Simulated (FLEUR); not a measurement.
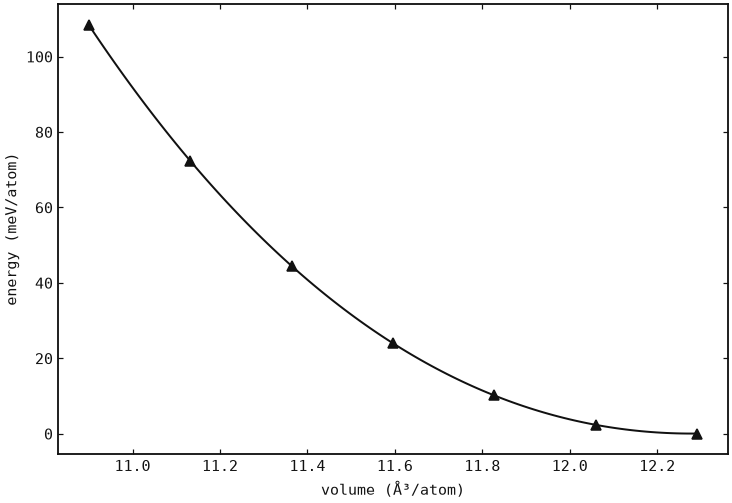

The picture above shows the energy against volume.

How it was computed, with FLEUR MaX-R8.1 (patched build s14): all-electron LAPW DFT, no spin polarisation; energies at scaled volumes of the given cell, shape and fractions fixed, counted from the fit's minimum, third-order Birch-Murnaghan fit. Level: PBE.

Question: For which of these solids was it computed?
A. KCl, Pm-3m (No. 221)
B. BAs, F-43m (No. 216)
C. Ti₂O, P-3m1 (No. 164)

Answer: C, Ti₂O: energy from 0 meV/atom to 108 meV/atom, V0 12.28 Å³/atom, B0 183 GPa. The others give: KCl, energy from 0.02 meV/atom to 6.09 meV/atom, V0 28.22 Å³/atom, B0 18.8 GPa; BAs, energy from −0.01 meV/atom to 40.55 meV/atom, V0 13.9 Å³/atom, B0 132 GPa.

For Ti₂O, limits of the calculation: the fit and the printed pressures may not fully agree, or the minimum may lie near the end of the range; the atomic fractions, and in a volume scan the shape, are frozen while scaling, which makes layered, chain and framework solids too stiff.
